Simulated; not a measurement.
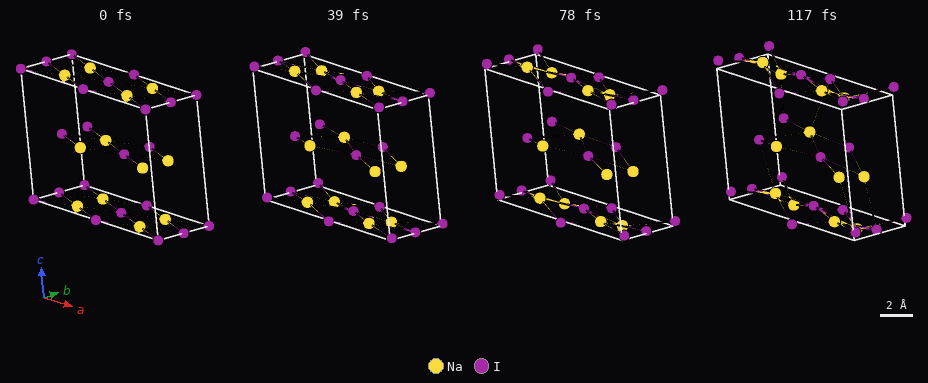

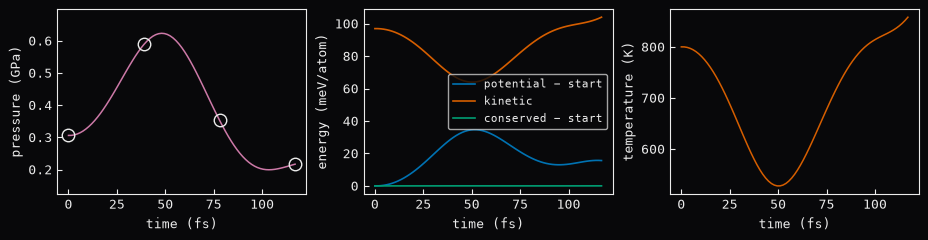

First-principles dynamics of a 16-atom cell of NaI (set up in I4_1/amd), 117 fs long. Frames and the history of the run. Style: ball-and-stick. Shown: the simulation cell, slightly off an axis. Bonds to atoms that aren't drawn are left out.

Theory: DFT PBE+D3(BJ), scalar-relativistic, plane waves, PAW. Run with plane-wave cutoff 420 eV; k-point mesh 1 × 1 × 1; Fermi-Dirac smearing 0.0689 eV; volume 1.02 times that of the reference crystal; Nosé-Hoover thermostat (NVT); set temperature 800 K; time step 1.5 fs.

What happens in this trajectory?

Answer. The mean temperature in the second half is 738 K (standard deviation 95 K). The potential energy is still drifting at the end, so the run hasn't reached equilibrium. The potential energy in the second half lies on average 18.7 meV per atom above the first frame. The mean pressure there is 0.3 GPa. Root-mean-square distances from the starting positions over the second half, with the common drift of all atoms taken out: Na 0.58 Å, I 0.32 Å. The run lasts only 117 fs, too short to tell vibration from diffusion.

The run took of the order of 6 core-minutes on a shared host.
